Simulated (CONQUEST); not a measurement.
## A series of single points on LaRhSi₃

System: LaRhSi₃ (I4mm, 10 atoms in the cell).
Method: Kohn-Sham DFT of a periodic cell, PBE, PseudoDojo NC PBE, no spin polarisation (CONQUEST 1.3).

The 7 runs differ only in the geometry, by an even scaling of the cell at fixed fractional positions. The structure derives from a Materials Project entry.

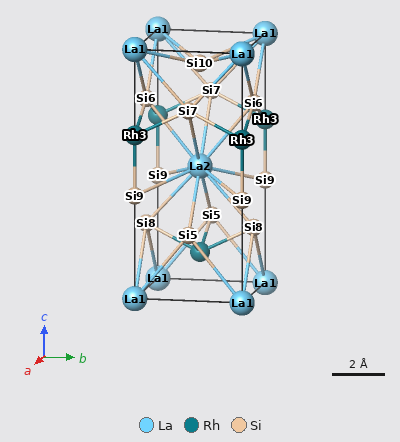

Figure 1. The structure of run 4 (ball-and-stick view of the cell of the calculation, seen slightly off an axis; atoms are numbered from 1 in the order of the input).

### Input of run 4
```
IO.Title LaSi3Rh
IO.Coordinates coords.dat
IO.FractionalAtomicCoords T
IO.Iprint 2
IO.Iprint_init 1
General.NumberOfSpecies 3
General.PseudopotentialType hamann
AtomMove.TypeOfRun static
AtomMove.FullStress T
Grid.PointsAlongX 40
Grid.PointsAlongY 40
Grid.PointsAlongZ 96
DM.SolutionMethod diagon
Diag.MPMesh T
Diag.GammaCentred T
Diag.MPMeshX 6
Diag.MPMeshY 6
Diag.MPMeshZ 3
Diag.kT 0.00183747
minE.SCTolerance 1e-6
SC.MaxIters 100
IO.AtomChargeOutput T
%block ChemicalSpeciesLabel
1 138.910 La
2 102.910 Rh
3 28.090 Si
%endblock
```

Command:
```bash
OMP_NUM_THREADS=1 Conquest
```

Lattice vectors (Å) and fractional positions of run 4:
```
   4.269736    0.000000    0.000000
   0.000000    4.269736    0.000000
   0.000000    0.000000    9.869264
La  0.000000  0.000000  0.999499
La  0.500000  0.500000  0.499499
Rh  0.000000  0.000000  0.654531
Rh  0.500000  0.500000  0.154531
Si  0.000000  0.500000  0.262019
Si  0.500000  0.000000  0.762019
Si  0.000000  0.500000  0.762019
Si  0.500000  0.000000  0.262019
Si  0.000000  0.000000  0.411932
Si  0.500000  0.500000  0.911932
```

Run 2 has the same physical settings and fractional positions; its lattice vectors (Å) are:
```
   4.212030    0.000000    0.000000
   0.000000    4.212030    0.000000
   0.000000    0.000000    9.735879
```

### Results, with one run withheld

```tsv
run	volume per atom (Å³)	free energy per atom, from the lowest run given (meV)	pressure (GPa)
1	16.913	71.88	13.99
2	17.273	?	?
3	17.632	23.74	7.54
4	17.992	10.07	4.69
5	18.352	2.36	2.15
6	18.712	0.00	−0.01
7	19.072	2.37	−2.14
```

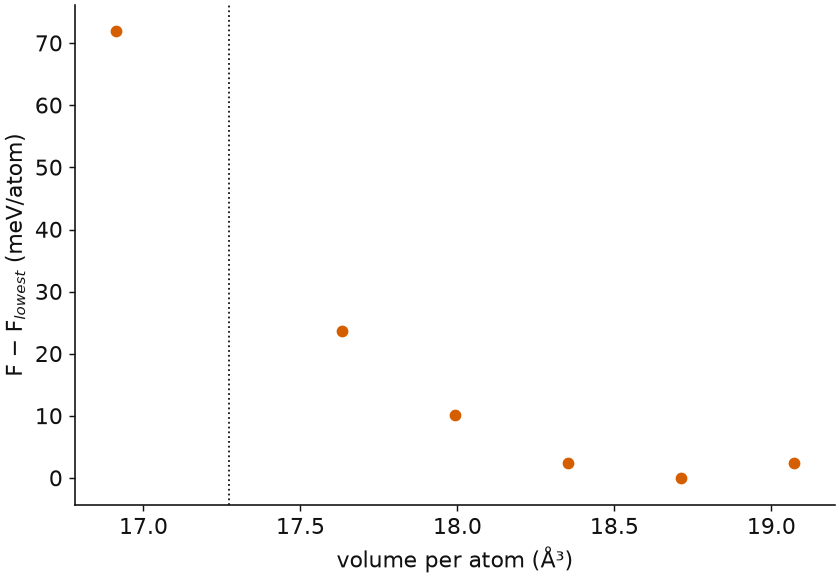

Figure 2. Free energy per atom of the runs given; the dotted line marks run 2.

Fit the runs given and predict run 2.

A cubic polynomial in V^(−2/3) (the Birch–Murnaghan form), fitted to the 6 runs given, misses them by at most 0.01 meV per atom. With x = V^(−2/3) − 0.14512 Å⁻², it reads F = 7.4399 + 4671.1 x + 7.3962e+05 x² + 2.2722e+06 x³ (meV per atom). At run 2 it gives 44.03 meV per atom, and the run itself gives 44.14. The slope of the fit gives a pressure −dF/dV of 10.66 GPa there, and the run prints 10.61 GPa. The fit has its minimum at 18.705 Å³ per atom, where V d²F/dV² gives 110 GPa. Cell shape and fractional positions are held, so this is the stiffness under even scaling; the relaxed bulk modulus wasn't computed.

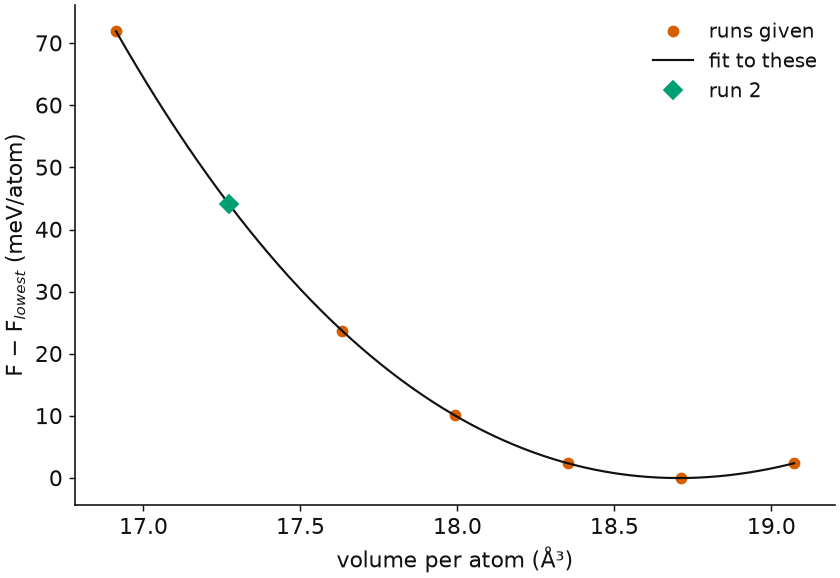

Figure 3. The fit and the withheld run.

### Some lines of the output (run 2)
```
[...]
          DFT Total Energy                 :      -330.355646127458044 Ha
          Free Energy (E-TS)               :      -330.360831084315748 Ha
          DFT Total Energy                 :      -330.359318785924188 Ha
          Free Energy (E-TS)               :      -330.360772674748830 Ha
          DFT Total Energy                 :      -330.359457341847076 Ha
          Free Energy (E-TS)               :      -330.360769223571140 Ha
          DFT Total Energy                 :      -330.359476785377069 Ha
          Free Energy (E-TS)               :      -330.360767494231084 Ha
          DFT Total Energy                 :      -330.359484885467623 Ha
          Free Energy (E-TS)               :      -330.360767330588260 Ha
          DFT Total Energy                 :      -330.359484893266654 Ha
      | Free Energy as E-TS      =      -330.360767330588260 Ha
      |* DFT total energy        =      -330.359484893266654 Ha
    force: Average pressure:     10.61297536 GPa
```

Notes: With a small basis of atomic orbitals these values can differ much from converged plane-wave results.

Time and hardware: 7 timed runs behind this (PBE equation of state) took 4.7 to 5.4 min of wall time each (median 5.3 min), on one thread of Intel Xeon Platinum 8259CL (Skylake/Cascade Lake). The hosts were shared with other jobs, which can slow a run.
